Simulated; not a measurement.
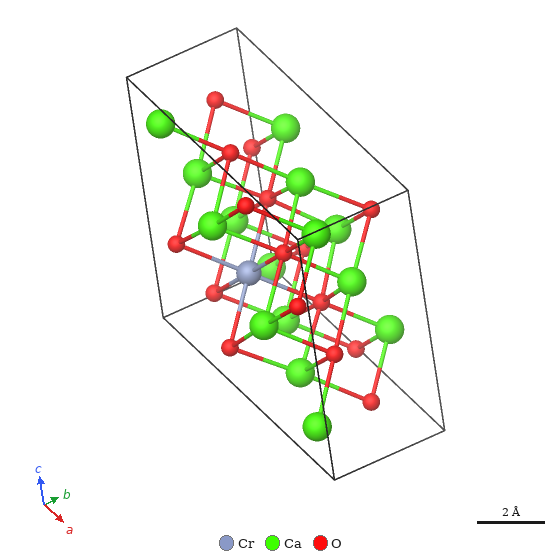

The figure gives a ball-and-stick picture of the atoms, viewed slightly off an axis. Thin lines show the supercell, with boundary atoms drawn in all their periodic places. The host is CaO, in a cell of 32 sites, and the cell carries a charge of -1.

### What defect is present?

Chromium on a calcium site (a substitutional impurity). It is bonded to six O in an octahedral arrangement at about 2.5 Å.

The numbers come from DFT PBE, scalar-relativistic, plane waves, PAW, using an energy cutoff of 420 eV, 2×2×2 k-mesh, Gaussian smearing of 0.01 eV, collinear spins.

### Does the cell have a net magnetic moment?

Yes, a net moment of 5.0 μB per cell in this solution.

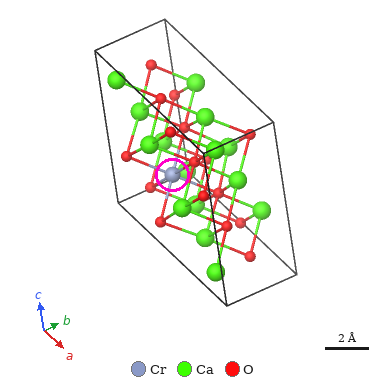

The same cell with a ring at the defect's site.

The atoms were relaxed in the host's cell with DFT PBE, scalar-relativistic, plane waves, PAW.

The PBE relaxation behind this (32 atoms in its input) took 62 s of wall time on 4 threads of Arm Neoverse V2, with a peak memory of 1.7 GiB. The machine was shared, so the time is rough. The program was a development build.
